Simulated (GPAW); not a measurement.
# AlNi3 (Fm-3m) in GPAW: settings compared

One crystal, AlNi3, is run at these levels: PBEsol, PBEsol+U; tasks: band structure.

Program: GPAW 26.7.0. These are calculated values, not measurements. Logs are shortened: lines on timing, memory, paths and dates and some standing lists are left out, and cuts for length are marked. The log counts tension as positive stress, the text compression.

### 1 The crystal as given

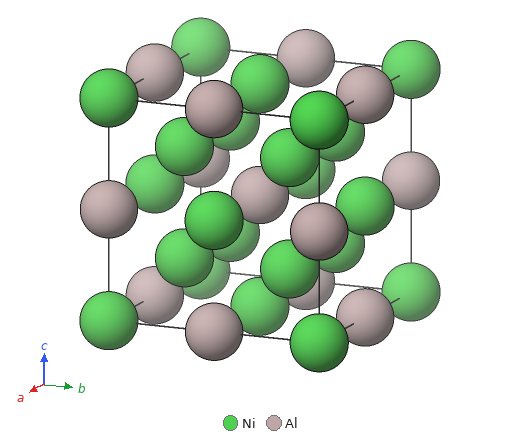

The structure, seen slightly off an axis (nickel green, aluminium light grey).

The cell comes from a database or a generator and needn't be the stable form of this composition.

### 2 Band structure, PBEsol, collinear spin, ferromagnetic start

run.py

```python
from ase import Atoms
from ase.dft.bandgap import bandgap
from ase.io import write
from ase.units import GPa
from gpaw import GPAW, PW, setup_paths

setup_paths.insert(0, '.')

atoms = Atoms(['Ni', 'Ni', 'Ni', 'Al'],
              cell=[[0.0, 2.8018887551, 2.8018887551],
                    [2.8018887551, 0.0, 2.8018887551],
                    [2.8018887551, 2.8018887551, 0.0]],
              scaled_positions=[[0.75, 0.75, 0.75],
                                [0.0, 0.0, 0.0],
                                [0.25, 0.25, 0.25],
                                [0.5, 0.5, 0.5]],
              pbc=True)
atoms.set_initial_magnetic_moments([1.0, 1.0, 1.0, 0.0])

calc = GPAW(mode=PW(600),
            xc='PBEsol',
            kpts={'size': (7, 7, 7), 'gamma': True},
            occupations={'name': 'fermi-dirac', 'width': 0.05},
            nbands=45,
            convergence={'density': 1e-05, 'energy': 1e-05},
            maxiter=150,
            txt='gpaw.txt')
atoms.calc = calc
energy = atoms.get_potential_energy()
forces = atoms.get_forces()
stress = atoms.get_stress()
calc.write('gs.gpw')
write('result.traj', atoms)
print(f'Energy: {energy:.6f} eV')
print('Forces (eV/A):')
print(forces.round(4))
print('Stress (GPa):', (stress / GPa).round(3))
print('Moments:', calc.get_magnetic_moments().round(3))
print('Fermi level:', round(calc.get_fermi_level(), 4), 'eV')
print(f'Gap: {bandgap(calc)[0]:.4f} eV, direct: {bandgap(calc, direct=True)[0]:.4f} eV')

path = atoms.cell.bandpath('GXWKGLUWLK,UX', npoints=60, eps=1e-4)
bs_calc = calc.fixed_density(kpts=path, symmetry='off', nbands=62,
                             convergence={'bands': 'CBM+6.0', 'eigenstates': 1e-6}, txt='bands.txt')
bs = bs_calc.band_structure()
bs.write('bs.json')
print(f'Gap on the path: {bandgap(bs_calc)[0]:.4f} eV')
```

Potentials or basis: PAW data sets generated in the run's folder for this functional, pw.

Launch:

```sh
$ gpaw-setup -f PBEsol Al Ni
$ OMP_NUM_THREADS=1 python run.py
```

gpaw.txt:

```text
__  _  _
 | _ |_)|_||  |
 |__||  | ||/\| - 26.7.0

Input parameters:
  mode=PW(ecut=600.0),
  convergence={'density': 1e-05, 'energy': 1e-05},
  kpts=MonkhorstPack(size=(7, 7, 7), gamma=True),
  maxiter=150,
  nbands=45,
  occupations=Occupations(name='fermi-dirac', width=0.05),
  xc=XC(name='PBEsol')

Diagonalizing LCAO Hamiltonian
Converting LCAO to pw mode

                    Ni

                Al

           Ni

       Ni

Atoms  # Å, Bohr magnetons
|   | symbol |        x |        y |        z |    initial magnetic moments |
|---|--------|----------|----------|----------|-----------------------------|
| 0 |     Ni | 4.202833 | 4.202833 | 4.202833 | ( 0.0000,  0.0000,  1.0000) |
| 1 |     Ni | 0.000000 | 0.000000 | 0.000000 | ( 0.0000,  0.0000,  1.0000) |
| 2 |     Ni | 1.400944 | 1.400944 | 1.400944 | ( 0.0000,  0.0000,  1.0000) |
| 3 |     Al | 2.801889 | 2.801889 | 2.801889 | ( 0.0000,  0.0000,  0.0000) |

Unit cell  # Å
| periodic |        x |        y |        z |  lengths |    angles |
|----------|----------|----------|----------|----------|-----------|
|      yes | 0.000000 | 2.801889 | 2.801889 | 3.962469 | 60.000000 |
|      yes | 2.801889 | 0.000000 | 2.801889 | 3.962469 | 60.000000 |
|      yes | 2.801889 | 2.801889 | 0.000000 | 3.962469 | 60.000000 |

Number of symmetries: 48
Symmetry operations  # r_c * U_cc + t_c -> r_c
|    | kind |            matrix            |
|----|------|------------------------------|
|  0 |  σ   |  1, 0, 0,  1, 0,-1,  1,-1, 0 |
|  1 |  C2  |  1, 0, 0,  1,-1, 0,  1, 0,-1 |
|  2 |  E   |  1, 0, 0,  0, 1, 0,  0, 0, 1 |
|  3 |  σ   |  1, 0, 0,  0, 0, 1,  0, 1, 0 |
|  4 |  C4  |  1, 0,-1,  1, 0, 0,  1,-1, 0 |
|  5 |  S6  |  1, 0,-1,  1,-1, 0,  1, 0, 0 |
|  6 |  σ   |  1, 0,-1,  0, 1,-1,  0, 0,-1 |
|  7 |  C3  |  1, 0,-1,  0, 0,-1,  0, 1,-1 |
|  8 |  S6  |  1,-1, 0,  1, 0, 0,  1, 0,-1 |
|  9 |  C4  |  1,-1, 0,  1, 0,-1,  1, 0, 0 |
| 10 |  C3  |  1,-1, 0,  0,-1, 1,  0,-1, 0 |
| 11 |  σ   |  1,-1, 0,  0,-1, 0,  0,-1, 1 |
| 12 |  σ   |  0, 1, 0,  1, 0, 0,  0, 0, 1 |
| 13 |  C4  |  0, 1, 0,  0, 1,-1, -1, 1, 0 |
| 14 |  C3  |  0, 1, 0,  0, 0, 1,  1, 0, 0 |
| 15 |  S6  |  0, 1, 0, -1, 1, 0,  0, 1,-1 |
| 16 |  C2  |  0, 1,-1,  1, 0,-1,  0, 0,-1 |
| 17 |  σ   |  0, 1,-1,  0, 1, 0, -1, 1, 0 |
| 18 |  S4  |  0, 1,-1,  0, 0,-1,  1, 0,-1 |
| 19 |  C4  |  0, 1,-1, -1, 1, 0,  0, 1, 0 |
| 20 |  C3  |  0, 0, 1,  1, 0, 0,  0, 1, 0 |
| 21 |  σ   |  0, 0, 1,  0, 1, 0,  1, 0, 0 |
| 22 |  S6  |  0, 0, 1,  0,-1, 1, -1, 0, 1 |
| 23 |  C4  |  0, 0, 1, -1, 0, 1,  0,-1, 1 |
| 24 |  S4  |  0, 0,-1,  1, 0,-1,  0, 1,-1 |
| 25 |  C3  |  0, 0,-1,  0, 1,-1,  1, 0,-1 |
| 26 |  C2  |  0, 0,-1,  0,-1, 0, -1, 0, 0 |
| 27 |  S6  |  0, 0,-1, -1, 0, 0,  0,-1, 0 |
| 28 |  S4  |  0,-1, 1,  1,-1, 0,  0,-1, 0 |
| 29 |  C4  |  0,-1, 1,  0, 0, 1, -1, 0, 1 |
| 30 |  C2  |  0,-1, 1,  0,-1, 0,  1,-1, 0 |
| 31 |  σ   |  0,-1, 1, -1, 0, 1,  0, 0, 1 |
| 32 |  C3  |  0,-1, 0,  1,-1, 0,  0,-1, 1 |
| 33 |  S6  |  0,-1, 0,  0, 0,-1, -1, 0, 0 |
| 34 |  S4  |  0,-1, 0,  0,-1, 1,  1,-1, 0 |
| 35 |  C2  |  0,-1, 0, -1, 0, 0,  0, 0,-1 |
| 36 |  C2  | -1, 1, 0,  0, 1, 0,  0, 1,-1 |
| 37 |  S6  | -1, 1, 0,  0, 1,-1,  0, 1, 0 |
| 38 |  S4  | -1, 1, 0, -1, 0, 1, -1, 0, 0 |
| 39 |  C3  | -1, 1, 0, -1, 0, 0, -1, 0, 1 |
| 40 |  S6  | -1, 0, 1,  0, 0, 1,  0,-1, 1 |
| 41 |  C2  | -1, 0, 1,  0,-1, 1,  0, 0, 1 |
| 42 |  C3  | -1, 0, 1, -1, 1, 0, -1, 0, 0 |
| 43 |  S4  | -1, 0, 1, -1, 0, 0, -1, 1, 0 |
| 44 |  C2  | -1, 0, 0,  0, 0,-1,  0,-1, 0 |
| 45 |  i   | -1, 0, 0,  0,-1, 0,  0, 0,-1 |
| 46 |  σ   | -1, 0, 0, -1, 1, 0, -1, 0, 1 |
| 47 |  C2  | -1, 0, 0, -1, 0, 1, -1, 1, 0 |

BZ-sampling:
  Number of BZ points: 343
  Number of IBZ points: 20

  Monkhorst-Pack size: [7, 7, 7]
  Monkhorst-Pack shift: [0, 0, 0]

K-points  # in reciprocal-cell coordinates
|     |                                coordinates |     weight |
|-----|--------------------------------------------|------------|
|   0 | (  0.00000000,   0.00000000,   0.00000000) | 0.00291545 |
[... 66 lines left out ...]
    |    d |        |       0.000 |    1.085 |

    Using partial waves for Al as LCAO basis

Reference energy: -130587.894217  # eV

eigensolver:
  PPCG
  Converge bands: occupied
  niter=2

density mixing:
  MSR1-Mixer
  Pratt-step length: 0.05
  Maximum mixing coefficient: 0.75
  Old densities: 10
  SVD Regularization: 0.005
  Good broyden scale: 1.0
  Trust region scale: 1.0
  Backstep threshold: 4.0
  History deletion threshold: 6.0
  Fourier metric: weight=20.0, sigma=0.015

occupation numbers:
  Fermi-Dirac:
    width: 0.0500  # eV

poisson solver:
  ecut: 4800.0  # eV

xc functional:
  name: PBEsol with 2 nearest neighbor stencil

convergence criteria:
- Maximum integral of absolute [dens]ity change: 1e-05 electrons / valence electron
- Maximum [total energy] change in last 3 cyles: 1e-05 eV / valence electron
- Maximum integral of absolute [eigenst]ate change: 4e-08 eV^2 / valence electron
maximum number of iterations: 150

SCF iterations
|iter     | |      energy | eigst |  dens |  magmom |
|---------|-|-------------|-------|-------|---------|
|iter:   1| |  -28.844936 | +0.62 |       |  +3.0045|
|iter:   2| |  -28.942478 | -1.36 | -1.14 |  +2.9056|
|iter:   3| |  -29.199427 | -2.77 | -1.24 |  +2.3433|
|iter:   4| |  -29.671789 | -2.49 | -1.33 |  +1.8758|
|iter:   5| |  -29.419368 | -2.13 | -1.30 |  +1.1159|
|iter:   6| |  -29.422190 | -3.11 | -1.67 |  +0.5224|
|iter:   7| |  -29.446442 | -3.72 | -1.98 |  +0.1360|
|iter:   8| |  -29.447575 | -4.07 | -2.10 |  +0.0204|
|iter:   9| |  -29.444387 | -4.11 | -2.35 |  +0.0176|
|iter:  10| |  -29.444341 | -5.53 | -2.93 |  +0.0122|
|iter:  11| |  -29.444362c| -5.90 | -3.28 |  +0.0023|
|iter:  12| |  -29.444380c| -6.01 | -3.41 |  -0.0058|
|iter:  13| |  -29.444409c| -6.70 | -3.61 |  +0.0001|
|iter:  14| |  -29.444408c| -7.92c| -4.22 |  +0.0003|
|iter:  15| |  -29.444407c| -8.21c| -5.07c|  +0.0000|

Converged in 15 steps
Energy contributions relative to reference atoms: (reference = -130587.894217)

Energy contributions:
  Kinetic:          26.730849
  Coulomb:         -17.042261
  Zero:              0.222377
  External:          0.000000
  Xc:              -39.343347
  Entropy:          -0.024049
  Spinorbit:         0.000000
  ----------------------------
  Free energy:     -29.456432
  Extrapolated:    -29.444407

dipole moment: (-11.443499, -11.443499, -11.443499)  # |e|*Ang

Total magnetic moment: (0.000000, 0.000000, 0.000018)

Local magnetic moments
|        x |        y |         z |
|----------|----------|-----------|
| 0.000000 | 0.000000 |  0.000019 |  # Ni   0
| 0.000000 | 0.000000 | -0.000086 |  # Ni   1
| 0.000000 | 0.000000 |  0.000019 |  # Ni   2
| 0.000000 | 0.000000 |  0.000009 |  # Al   3

Fermi level: 8.853
Eigenvalues  # (at kpt = [0.000, 0.000, 0.000])
| band index |      eig [eV] | occ [0-1] |      eig [eV] | occ [0-1] |
|------------|---------------|-----------|---------------|-----------|
|          0 |       -54.461 |     1.000 |       -54.461 |     1.000 |
|        ... |               |           |               |           |
|         17 |         6.410 |     1.000 |         6.410 |     1.000 |
|         18 |         7.946 |     1.000 |         7.946 |     1.000 |
|         19 |         7.946 |     1.000 |         7.946 |     1.000 |
|         20 |         7.946 |     1.000 |         7.946 |     1.000 |
|         21 |         8.302 |     1.000 |         8.302 |     1.000 |
|         22 |         8.302 |     1.000 |         8.302 |     1.000 |
|         23 |         8.337 |     1.000 |         8.337 |     1.000 |
|         24 |         8.337 |     1.000 |         8.337 |     1.000 |
|         25 |        14.297 |     0.000 |        14.297 |     0.000 |
|         26 |        14.297 |     0.000 |        14.297 |     0.000 |
|         27 |        14.297 |     0.000 |        14.297 |     0.000 |
|         28 |        14.827 |     0.000 |        14.827 |     0.000 |
|         29 |        14.827 |     0.000 |        14.827 |     0.000 |
|         30 |        14.827 |     0.000 |        14.827 |     0.000 |
|         31 |        15.938 |     0.000 |        15.938 |     0.000 |
|         32 |        17.481 |     0.000 |        17.481 |     0.000 |
|        ... |               |           |               |           |
|         44 |        36.559 |     0.000 |        37.182 |     0.000 |

No gap
No difference between direct/indirect transitions

Forces  # eV/Ang
|        x |        y |        z |
|----------|----------|----------|
|  0.00000 |  0.00000 |  0.00000 |  # Ni   0
| -0.00000 |  0.00000 |  0.00000 |  # Ni   1
|  0.00000 | -0.00000 | -0.00000 |  # Ni   2
| -0.00000 |  0.00000 |  0.00000 |  # Al   3

Stress tensor  # eV/Ang^3
|         x |         y |         z |
|-----------|-----------|-----------|
| -0.008848 |  0.000000 |  0.000000 |
|  0.000000 | -0.008848 |  0.000000 |
|  0.000000 |  0.000000 | -0.008848 |

# Writing to gs.gpw (mode='')
```

Run time: 6.5 min. Hardware: 1 thread of Arm Neoverse N1, shared host; peak memory 0.45 GiB.

Results:

| Property | Result |
| --- | --- |
| Free energy | -29.4564 eV |
| Pressure | 1.4 GPa |
| Band gap along the path | none (metal or under the smearing width) |
| Net moment | 0.00 μB per cell |

Levels at the corners of the path, in eV from the Fermi level:
Spin up:
```tsv
point	band 24	band 25	band 26	band 27	band 28	band 29
Γ	-0.52	-0.52	5.44	5.44	5.44	5.97
X	-0.58	-0.37	-0.34	-0.34	-0.03	4.29
W	-0.61	-0.54	-0.09	-0.01	-0.01	7.57
K	-0.32	-0.32	-0.32	0.12	0.71	4.61
Γ	-0.52	-0.52	5.44	5.44	5.44	5.97
L	-0.47	-0.47	-0.13	4.30	4.30	4.86
U	-0.32	-0.32	-0.32	0.12	0.71	4.61
W	-0.61	-0.54	-0.09	-0.01	-0.01	7.57
L	-0.47	-0.47	-0.13	4.30	4.30	4.86
K	-0.32	-0.32	-0.32	0.12	0.71	4.61
U	-0.32	-0.32	-0.32	0.12	0.71	4.61
X	-0.58	-0.37	-0.34	-0.34	-0.03	4.29
```
Spin down:
| point | band 22 | band 23 | band 24 | band 25 | band 26 | band 27 | band 28 | band 29 | band 30 | band 31 |
| --- | --- | --- | --- | --- | --- | --- | --- | --- | --- | --- |
| Γ | -0.55 | -0.55 | -0.52 | -0.52 | 5.44 | 5.44 | 5.44 | 5.97 | 5.97 | 5.97 |
| X | -1.05 | -0.76 | -0.58 | -0.37 | -0.34 | -0.34 | -0.03 | 4.29 | 4.77 | 12.68 |
| W | -0.61 | -0.61 | -0.61 | -0.54 | -0.09 | -0.01 | -0.01 | 7.57 | 7.60 | 7.60 |
| K | -0.93 | -0.77 | -0.32 | -0.32 | -0.32 | 0.12 | 0.71 | 4.61 | 7.34 | 10.22 |
| Γ | -0.55 | -0.55 | -0.52 | -0.52 | 5.44 | 5.44 | 5.44 | 5.97 | 5.97 | 5.97 |
| L | -0.65 | -0.65 | -0.47 | -0.47 | -0.13 | 4.30 | 4.30 | 4.86 | 4.86 | 5.54 |
| U | -0.93 | -0.77 | -0.32 | -0.32 | -0.32 | 0.12 | 0.71 | 4.61 | 7.34 | 10.22 |
| W | -0.61 | -0.61 | -0.61 | -0.54 | -0.09 | -0.01 | -0.01 | 7.57 | 7.60 | 7.60 |
| L | -0.65 | -0.65 | -0.47 | -0.47 | -0.13 | 4.30 | 4.30 | 4.86 | 4.86 | 5.54 |
| K | -0.93 | -0.77 | -0.32 | -0.32 | -0.32 | 0.12 | 0.71 | 4.61 | 7.34 | 10.22 |
| U | -0.93 | -0.77 | -0.32 | -0.32 | -0.32 | 0.12 | 0.71 | 4.61 | 7.34 | 10.22 |
| X | -1.05 | -0.76 | -0.58 | -0.37 | -0.34 | -0.34 | -0.03 | 4.29 | 4.77 | 12.68 |

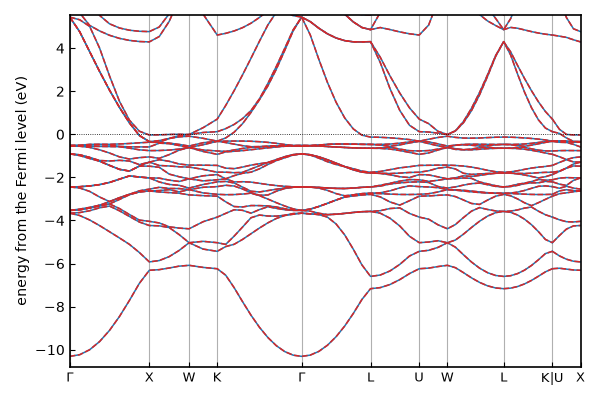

Bands along the path; spin up solid blue, spin down dashed red. Deeper bands lie below the picture.

Caveat: the stock nickel data set gives pressures a few GPa off other programs.

[end of part 1 of 2]
